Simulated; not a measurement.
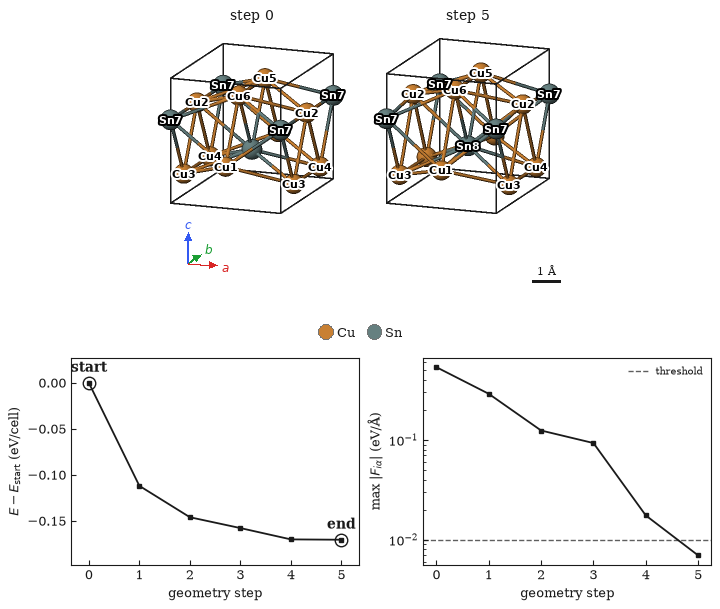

First and last geometry of a relaxation of solid Cu$_{3}$Sn (set up in Pmmn), with the history of the run. A ball-and-stick model of the cell of the calculation, seen slightly off an axis.

Case: dispersion relaxed: none.

These are results of DFT PBE, scalar-relativistic, plane waves, PAW, not measurements. Settings: plane-wave cutoff 420 eV; k-point mesh 8 × 8 × 8; occupations gaussian; smearing width 0.1 eV; no spin polarisation; cell and atoms relaxed; force threshold 0.01 eV/Å; at most 60 steps.

**Did the run converge, and what did it change?**

The run was cut off at its time limit before it had confirmed the relaxation, so the last structure need not be the relaxed one. Over 5 geometry steps the energy falls by 0.170 eV per cell of the calculation. Largest force component: 0.54 eV/Å at the start, 0.007 eV/Å at the end. The pressure goes from 4.55 to −0.10 GPa. The largest moves relative to the cell, 0.20 Å, are those of Cu1 and Cu2. Cu2 goes along +c. By element the largest moves are Cu 0.20 Å, Sn 0.07 Å. The drawn cell changes as follows: a 4.320 → 4.304 Å (−0.4 %), b 5.490 → 5.546 Å (+1.0 %), c 4.740 → 4.909 Å (+3.6 %); the volume changes by +4.2 %. Near-neighbour distances that change, for instance: Cu1–Cu5 2.739 → 3.065 Å, Cu1–Cu5 (another image) 2.739 → 2.603 Å, Cu1–Sn7 2.678 → 2.784 Å, Cu3–Cu4 2.745 → 2.821 Å. The space group stays Pmmn (No. 59).

Run time: the PBE cell relaxation behind this (8 atoms in its input) was stopped at its time limit after 9.2 min of wall time on 2 threads of Arm Neoverse N1, with a peak memory of 1.1 GiB. Command: `dft run input.yaml --threads 2 --pin off --max-ram 5120MiB --backend cpu --events-out ev --progress --plain --runs-dir out`. The host was shared, so the time is rough. The program was a development build.
